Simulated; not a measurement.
**AlGaAs₂: single-point calculation (part 1 of 2)**

AlGaAs₂ (slab, 8 atoms in the cell), computed with DFT PBEsol, scalar-relativistic, plane waves, PAW, no spin polarisation.

The structure derives from a Materials Project entry. It belongs to a series of runs on one base structure; here: (0 0 1) slab cut from the bulk. Figures and captions count atoms from 1; the log counts them from 0 in places.

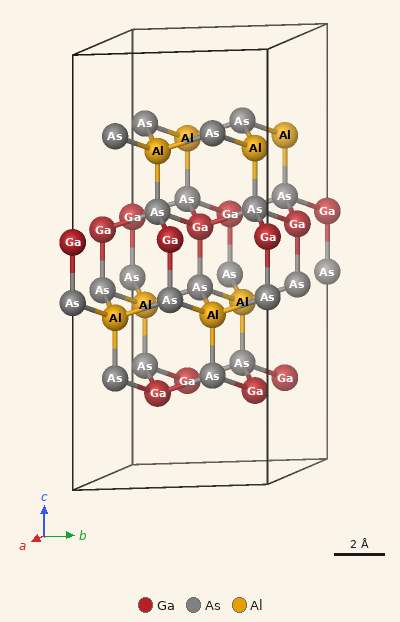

Fig. 1: The structure as given in the input (ball-and-stick view of the 2 × 2 repeat of the cell, with the vacuum cut short, seen slightly off an axis). An atom can appear more than once, as a periodic image.

Summary:

```csv
quantity,value
outcome,converged
electrons treated,92
free energy,−27788.2528 eV
"work function, top face",5.96 eV
"work function, bottom face",3.72 eV
Fermi energy,1.355 eV
gap on the k-point mesh,none (metallic)
work function (upper face),5.96 eV
largest force (length of the vector),0.639 eV/Å
hardware,"1 thread of Arm Neoverse V2, 24 GiB of memory available, shared host"
wall time,30 s
peak memory,0.58 GiB
```

Warnings of the run: the exchange-correlation potential is rough where the density is thin.

Input:
```yaml
crystal:
  lattice:
    - [4.0085388367, 0.0, 0.0]
    - [-2.0042694184, 3.4714964647, 0.0]
    - [0.0, 0.0, 25.6352802968]
  atoms:
    - { symbol: Ga, position: [0.3333333333, 0.6666666667, 0.2925655547] }
    - { symbol: As, position: [0.6666666667, 0.3333333333, 0.3245781613] }
    - { symbol: Al, position: [0.6666666667, 0.3333333333, 0.4204856524] }
    - { symbol: As, position: [0.0, 0.0, 0.4521492025] }
    - { symbol: Ga, position: [0.0, 0.0, 0.5478507975] }
    - { symbol: As, position: [0.3333333333, 0.6666666667, 0.5798634041] }
    - { symbol: Al, position: [0.3333333333, 0.6666666667, 0.6757708952] }
    - { symbol: As, position: [0.6666666667, 0.3333333333, 0.7074344453] }
basis:
  ecutwfc: 420
kpoints:
  mp_grid: { grid: [9, 9, 1] }
hamiltonian:
  xc: pbesol
scf:
  occupations: { method: gaussian, width: 0.05 }
output:
  forces: true
  stress: true
  eigenvalues: true
  write_density: true
  write_potential: true
  elf: true
  volumetric_format: npy
efield:
  axis: 3
  dipole_correction: true
  ramp_width: 0.04
```

Run as:
```bash
dft run input.yaml --threads 1 --pin off --max-ram 2560MiB --backend cpu --events-out ev --progress --plain --runs-dir out
```

The program's output:
```
Engine: dft, aarch64-unknown-linux-gnu
Pseudopotentials: kind: paw
Pseudopotential: Ga, paw, valence charge 13, recommended cutoff 420 eV (normal), Ga.paw
Pseudopotential: As, paw, valence charge 15, recommended cutoff 420 eV (normal), As.paw
Pseudopotential: Al, paw, valence charge 3, recommended cutoff 420 eV (normal), Al.paw
Functional definition: PBEsol
  exchange = pbesol_x
  correlation = pbesol_c
Crystal: 8 atoms, lattice volume = 356.731 Å³
Basis set: ecut = 420 eV, 7057 PW (Γ), exchange–correlation on 54×54×360 points (8 copies of the dense FFT grid, shifted against one another)
Bands: 56, of which v1, the nominal top of the filled ones, is band 46 counted from 1 (45 counted from 0)
Symmetry: 6 space group operations
Space group: P3m1 (ITA 156), of the structure as read, at distance tolerance 7.1e-5 Å
k-points: 12 of 81 (time reversal used)
Non-local potential: Ga, projectors of the file, l = 0: 2, l = 1: 2, l = 2: 3, l = 3: 1
Non-local potential: As, projectors of the file, l = 0: 2, l = 1: 2, l = 2: 3, l = 3: 1
Non-local potential: Al, projectors of the file, l = 0: 2, l = 1: 2, l = 2: 1
PAW form: soft (Blöchl's): semilocal exchange-correlation on the pseudo side does not see the compensation charge
PAW frozen core: Ga, regenerated for the run's functional, and the local potential with it (the file was generated under x = pbe(κ = 0.804, μ = 0.2195149727645171), c = pbe(β = 0.06672455060314922))
PAW frozen core: As, regenerated for the run's functional, and the local potential with it (the file was generated under x = pbe(κ = 0.804, μ = 0.2195149727645171), c = pbe(β = 0.06672455060314922))
PAW frozen core: Al, regenerated for the run's functional, and the local potential with it (the file was generated under x = pbe(κ = 0.804, μ = 0.2195149727645171), c = pbe(β = 0.06672455060314922))
PAW one-centre angular grid: Ga, 590 points (default); XC on 64 Gauss nodes
PAW one-centre angular grid: As, 590 points (default); XC on 64 Gauss nodes
PAW one-centre angular grid: Al, 110 points (default); XC on 64 Gauss nodes
Initial density: superposition of atomic densities (neutral atoms: chi_scale 0, normalization atom), corrected by the library's trained network
Initial wavefunctions: pseudopotential atomic-orbital guess
Functional: x = pbesol(κ = 0.804, μ = 0.12345679012345678), c = pbesol(β = 0.046)
SCF iter   1: F=—  HF=-27788.326150 eV  |F-HF|=—  |Δ(HF+E_count)|=         —  Δρ=5.47e-3  dr2=4.03e0  ethr=1.77e-3  p=-0.161 e·Å  D=-8.16e-2 V/Å  ΔV_dip=2.09 eV  dr2_dipole=3.03e0  V_vac-E_F(+/−)=5.78/3.69 eV  ⟨swp⟩=7.2  Hψ=2662  notcnv=0  defer=13
efield: sawtooth ramp at fractional position 0.9800 (placed from the atoms, in the widest stretch of the axis that holds none; the zero of the levels goes with the place), width 0.0400; the density the first Hamiltonian is built on has a dipole p = -0.161 e·Å; the dipole correction subtracts the counter field D = -8.16e-2 V/Å, which shifts the + side's vacuum level by +2.09 eV against the − side's; the planar-averaged density in the ramp window peaks in size at 4.8e-5 e/Å³
preconditioner: auto → LDOS  [insulator: Δε(μ)=0.090 eV  Ē_g=12.149 eV  σ=0.050 eV  W_gap=0.75  n_scr=70 (ndim 8)  ℏωp=14.2 eV  f_vac=0.462  D(μ)=2.89/eV (n_scr^D=8)  ε∞_Penn≈2.4  β→1.0]
SCF iter   2: F=—  HF=-27788.472362 eV  |F-HF|=—  |Δ(HF+E_count)|=   1.46e-1  Δρ=1.38e-2  dr2=2.38e1  ethr=1.77e-3  p=-0.213 e·Å  D=-1.08e-1 V/Å  ΔV_dip=2.77 eV  dr2_dipole=2.03e1  V_vac-E_F(+/−)=6.12/3.35 eV  ⟨swp⟩=2.4  Hψ=851  notcnv=0  defer=57  recentre
SCF iter   3: F=—  HF=-27788.274404 eV  |F-HF|=—  |Δ(HF+E_count)|=   1.98e-1  Δρ=3.43e-3  dr2=1.49e0  ethr=1.77e-3  p=-0.165 e·Å  D=-8.39e-2 V/Å  ΔV_dip=2.15 eV  dr2_dipole=1.15e0  V_vac-E_F(+/−)=5.85/3.69 eV  ⟨swp⟩=2.0  Hψ=670  notcnv=0  defer=57
SCF iter   4: F=—  HF=-27788.255965 eV  |F-HF|=—  |Δ(HF+E_count)|=   1.84e-2  Δρ=1.99e-3  dr2=4.01e-1  ethr=1.62e-3  p=-0.176 e·Å  D=-8.93e-2 V/Å  ΔV_dip=2.29 eV  dr2_dipole=3.51e-1  V_vac-E_F(+/−)=5.97/3.68 eV  ⟨swp⟩=1.1  Hψ=781  notcnv=0  defer=53
SCF iter   5: F=—  HF=-27788.253084 eV  |F-HF|=—  |Δ(HF+E_count)|=   2.88e-3  Δρ=4.78e-4  dr2=1.81e-3  ethr=4.36e-4  p=-0.173 e·Å  D=-8.77e-2 V/Å  ΔV_dip=2.25 eV  dr2_dipole=7.70e-5  V_vac-E_F(+/−)=5.96/3.71 eV  ⟨swp⟩=1.0  Hψ=616  notcnv=0  defer=56
SCF iter   6: F=—  HF=-27788.252846 eV  |F-HF|=—  |Δ(HF+E_count)|=   2.38e-4  Δρ=4.43e-4  dr2=7.07e-3  ethr=1.97e-6  p=-0.173 e·Å  D=-8.77e-2 V/Å  ΔV_dip=2.25 eV  dr2_dipole=6.14e-3  V_vac-E_F(+/−)=5.96/3.71 eV  ⟨swp⟩=2.0  Hψ=928  notcnv=0  defer=56
SCF iter   7: F=—  HF=-27788.252778 eV  |F-HF|=—  |Δ(HF+E_count)|=   6.83e-5  Δρ=2.85e-4  dr2=3.93e-3  ethr=1.97e-6  p=-0.173 e·Å  D=-8.76e-2 V/Å  ΔV_dip=2.25 eV  dr2_dipole=3.47e-3  V_vac-E_F(+/−)=5.96/3.72 eV  ⟨swp⟩=1.0  Hψ=616  notcnv=0  defer=56
SCF iter   8: F=—  HF=-27788.252723 eV  |F-HF|=—  |Δ(HF+E_count)|=   5.50e-5  Δρ=7.28e-5  dr2=1.12e-4  ethr=1.97e-6  p=-0.172 e·Å  D=-8.74e-2 V/Å  ΔV_dip=2.24 eV  dr2_dipole=5.37e-5  V_vac-E_F(+/−)=5.96/3.72 eV  ⟨swp⟩=1.0  Hψ=616  notcnv=0  defer=56
SCF iter   9: F=—  HF=-27788.252720 eV  |F-HF|=—  |Δ(HF+E_count)|=   2.31e-6  Δρ=3.89e-5  dr2=2.86e-5  ethr=1.22e-7  p=-0.172 e·Å  D=-8.74e-2 V/Å  ΔV_dip=2.24 eV  dr2_dipole=1.71e-5  V_vac-E_F(+/−)=5.96/3.72 eV  ⟨swp⟩=2.0  Hψ=706  notcnv=0  defer=56
SCF iter  10: F=—  HF=-27788.252775 eV  |F-HF|=—  |Δ(HF+E_count)|=   5.46e-5  Δρ=1.63e-5  dr2=1.69e-5  ethr=3.11e-8  p=-0.172 e·Å  D=-8.74e-2 V/Å  ΔV_dip=2.24 eV  dr2_dipole=1.44e-5  V_vac-E_F(+/−)=5.97/3.72 eV  ⟨swp⟩=1.9  Hψ=779  notcnv=0  defer=56
SCF iter  11: F=—  HF=-27788.252775 eV  |F-HF|=—  |Δ(HF+E_count)|=   3.68e-8  Δρ=6.75e-6  dr2=2.68e-6  ethr=1.84e-8  p=-0.172 e·Å  D=-8.74e-2 V/Å  ΔV_dip=2.24 eV  dr2_dipole=5.74e-7  V_vac-E_F(+/−)=5.96/3.72 eV  ⟨swp⟩=1.0  Hψ=620  notcnv=0  defer=56
SCF iter  12: F=—  HF=-27788.252775 eV  |F-HF|=—  |Δ(HF+E_count)|=   2.58e-8  Δρ=3.40e-6  dr2=5.43e-7  ethr=2.92e-9  p=-0.172 e·Å  D=-8.74e-2 V/Å  ΔV_dip=2.24 eV  dr2_dipole=1.90e-9  V_vac-E_F(+/−)=5.96/3.72 eV  ⟨swp⟩=1.8  Hψ=633  notcnv=0  defer=56
SCF iter  13: F=—  HF=-27788.252775 eV  |F-HF|=—  |Δ(HF+E_count)|=   2.29e-8  Δρ=1.61e-6  dr2=1.51e-7  ethr=5.90e-10  p=-0.172 e·Å  D=-8.74e-2 V/Å  ΔV_dip=2.24 eV  dr2_dipole=4.77e-8  V_vac-E_F(+/−)=5.96/3.72 eV  ⟨swp⟩=2.0  Hψ=674  notcnv=0  defer=56
SCF iter  14: F=-27788.252775 eV  HF=-27788.252775 eV  |F-HF|=3.29e-8  |Δ(HF+E_count)|=   2.37e-9  Δρ=8.18e-7  dr2=2.96e-8  ethr=1.09e-10  p=-0.172 e·Å  D=-8.73e-2 V/Å  ΔV_dip=2.24 eV  dr2_dipole=6.94e-9  V_vac-E_F(+/−)=5.96/3.72 eV  ⟨swp⟩=18.8  Hψ=4785  notcnv=0
SCF 1 converged in 14 iterations: F = -27788.252775 eV  dr2 = 2.96e-8
  greatest PAW one-centre occupation: 0.999 electrons in one spin orbital (limit 2), on the As atom at site 7 (counted from 0), in its partial waves of l = 2
```

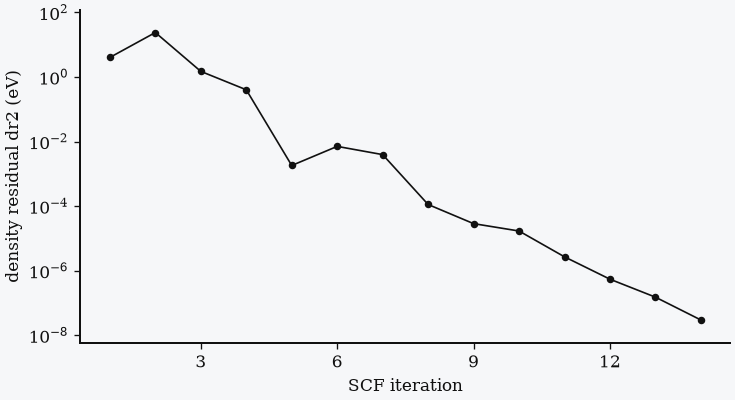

Fig. 2: Convergence of the self-consistent field: density residual dr2 against the SCF iteration. The residual falls unevenly and jumps up by a factor of two or more 2 times on the way down.

```
WARN: The output density's exchange-correlation potential varies sharply where the density is thin. Do not read a vacuum level from v_tot or v_xc, or from such a field of the output density. On a cell that repeats whose density bears no net charge and no dipole along the vacuum's axis use v_es (v_loc + v_h of the components); under efield.dipole_correction with no amplitude use v_es + v_field, which holds any external_charges[].barrier, or the levels of the report's work_function block, which leave it out; under a non-zero efield.amplitude the vacuum is tilted and has no level; on a cell that repeats and bears such a dipole with no correction it is tilted too, and efield.dipole_correction with no amplitude gives each side of its ramp a level where efield: is served; in a cell that repeats whose density bears a net charge (total_charge, or a fill off its count) it is curved and has none; of a slab under crystal.periodic whose density bears no net charge use v_es, which has a level on each side, short of where the two are joined; of another it falls or rises all the way out and has none; of a slab beside external_charges read slab_vacuum_level instead, which it has where they leave it neutral. The grid or the basis barely resolves most such structure, and the values can differ between equally converged runs; as a rule a tighter scf.convergence.dr2_threshold does not remove it. Where the density itself ripples (under the LDA too) a higher basis.ecutwfc lessens it. The files hold the spikes' plane waves up to the density's cutoff. Files: v_tot_of_output_density and the like, and their columns of v_z.tsv (output.write_potential); v_xc_of_output_density and the like, and their columns of v_comp_z.tsv (output.write_potential_components). Measured: with its Gaussian average of σ = 0.25 Å subtracted twice, the exchange-correlation potential is over 0.1 eV at 9 of the grid points where the equally averaged density (valence and model cores) is under 1e-3 e/Å³, and 0.119 eV at the most among them, at an averaged density of 9.8e-9 e/Å³. See output.write_potential in the manual, Limitations
SCF converged after 14 iterations
Free energy (F): -27788.252775 eV
Harris-Foulkes:  -27788.252775 eV  (|F-HF|=3.29e-8)
Internal energy: -27788.239989 eV  (E = F + TS)
E sigma→0 (E₀):  -27788.246382 eV
Entropy (-TS):   -0.012786 eV (-1.598 meV/atom)
Fermi energy:    1.354786 eV
Dipole field:    D = -0.087265 V/Å  (p = -0.172037 e·Å, saw-weighted, corrected)
Work function:   Φ+ = 5.9618 eV   Φ− = 3.7248 eV
Levels:          The Fermi level and band energies are counted from a zero that moves with the ramp; work functions are not
```
